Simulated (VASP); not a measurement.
TiO$_{2}$ (slab)

```yaml
crystal:
  lattice:
    - [4.59220, 0.00000, 0.00000]
    - [0.00000, 2.95740, 0.00000]
    - [0.00000, 0.00000, 20.08743]
  atoms:
    - { symbol: O, position: [0.16935, 0.50000, 0.39831] }
    - { symbol: O, position: [0.27857, 0.00000, 0.51891] }
    - { symbol: O, position: [0.77857, 0.50000, 0.48109] }
    - { symbol: O, position: [0.66935, 0.00000, 0.60169] }
    - { symbol: Ti, position: [0.05208, 0.00000, 0.44552] }
    - { symbol: Ti, position: [0.55208, 0.50000, 0.55448] }
```

The calculation used VASP, Kohn-Sham DFT of a periodic cell, PBEsol, VASP PAW PBE potentials, recommended.

Core electrons are frozen (PAW), and the valence fields are smoothed inside the atomic spheres.

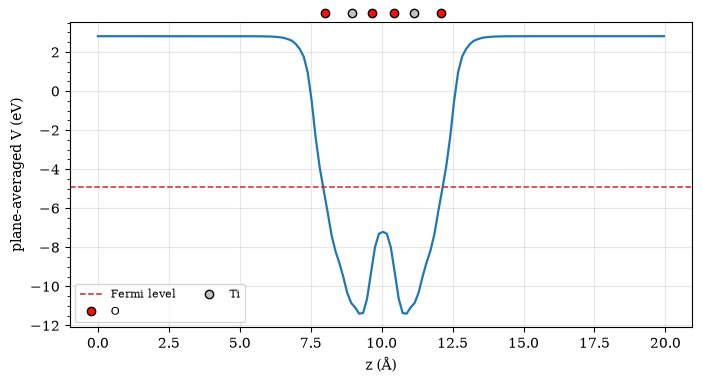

Figure 1. Plane average of the electrostatic potential energy of an electron across the slab. Circles mark the heights of the atoms.

**How far above the Fermi level of the calculation is the vacuum level?**

7.7 eV. The slab has a gap, so where the Fermi level lies in it, or at its edge, is a convention, and this isn't a work function in the metallic sense.

**How thick is the slab, and how wide the vacuum?**

The outermost nuclei are 4.1 Å apart, in 6 atomic planes; the rest of the cell's height, 16.0 Å, is vacuum.

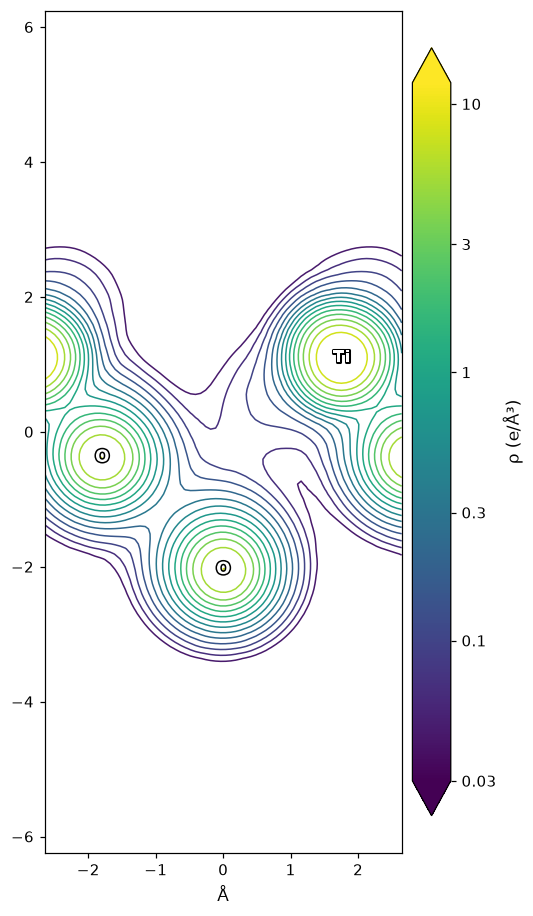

Figure 2. Valence electron density on the (010) plane of the calculation cell, a cut from vacuum to vacuum.

**What does the map show?**

- Atoms in the plane: O and Ti.
- The density dies away to nearly zero in the vacuum.

The VASP run behind this needed 48 s on 8 MPI ranks of Intel Xeon Platinum 8488C (Sapphire Rapids). Command: `mpirun -np 8 vasp_std > vasp.out`. The host was shared with other jobs.
